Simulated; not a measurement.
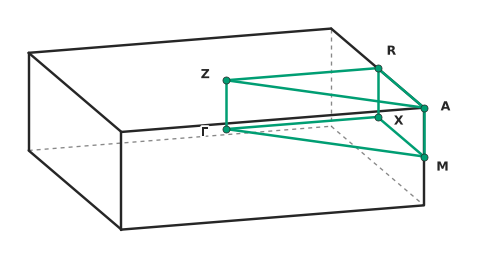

The figure shows the first Brillouin zone with its special points and a band path. Crystal: TiCd, a calculation's input that goes back to an entry of the Crystallography Open Database (an earlier step may have relaxed or displaced it). The drawing is computed from the coordinates (standard cell, symmetry found to 0.002 Å).

Labels and path follow the convention of Hinuma et al. (2017), as computed by seekpath.

**Which Bravais lattice has this zone?**

A primitive tetragonal lattice (tP; extended symbol tP1). The zone is a parallelepiped in its combinatorial type: 6 faces (6 with 4 edges), 12 edges, 8 vertices.

**Write the standard path through the labelled points.**

Γ–X–M–Γ–Z–R–A–Z | X–R | M–A

A run of the r2SCAN single point behind this (4 atoms in its input) took 2.7 min of wall time on one thread of Arm Neoverse V1. The host was shared, so the time is rough. The program was a development build.
